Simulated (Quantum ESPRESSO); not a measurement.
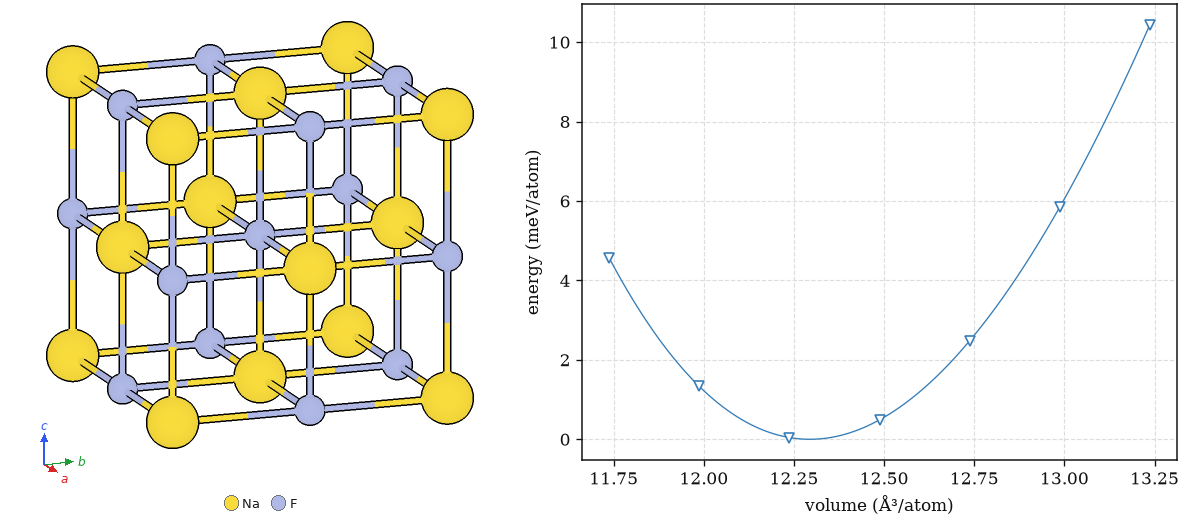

Plotted: energy against volume for NaF, space group Fm-3m (No. 225). The conventional cell is drawn beside the plot.

The given structure:
```
Na F
1.0
     0.00000    2.32000    2.32000
     2.32000    0.00000    2.32000
     2.32000    2.32000    0.00000
Na F
1 1
Direct
  0.00000 0.00000 0.00000
  0.50000 0.50000 0.50000
```

Calculation (Quantum ESPRESSO 7.5): plane-wave DFT, no spin polarisation; energies at scaled volumes of the given cell, shape and fractions fixed, counted from the fit's minimum, third-order Birch-Murnaghan fit. Level: r2SCAN.

```csv
setting,value
k mesh,8×8×8
occupations,Fermi–Dirac
smearing width,0.05 eV
potentials,SG15 PBE 1.2
wave cutoff,1197 eV
density cutoff,4789 eV
```

From this curve and the settings, what does the calculation give for the pressure at the same points?

The pressure falls from 2.63 GPa at volume 11.74 Å³/atom to −3.41 GPa at 13.24 Å³/atom, and changes sign near 12.27 Å³/atom.

| volume (Å³/atom) | pressure (GPa) |
| --- | --- |
| 11.74 | 2.63 |
| 11.99 | 1.31 |
| 12.24 | 0.14 |
| 12.49 | −0.91 |
| 12.74 | −1.84 |
| 12.99 | −2.67 |
| 13.24 | −3.41 |

Caveats: potentials made for another functional.

Time and hardware: the r2SCAN equation of state behind this (2 atoms in its input) took 26 min of wall time on 2 MPI ranks of Arm Neoverse V1. The command was `OMP_NUM_THREADS=1 mpirun -n 2 pw.x -nk 2 -in pw.in > pw.out`. The host was shared with other jobs.
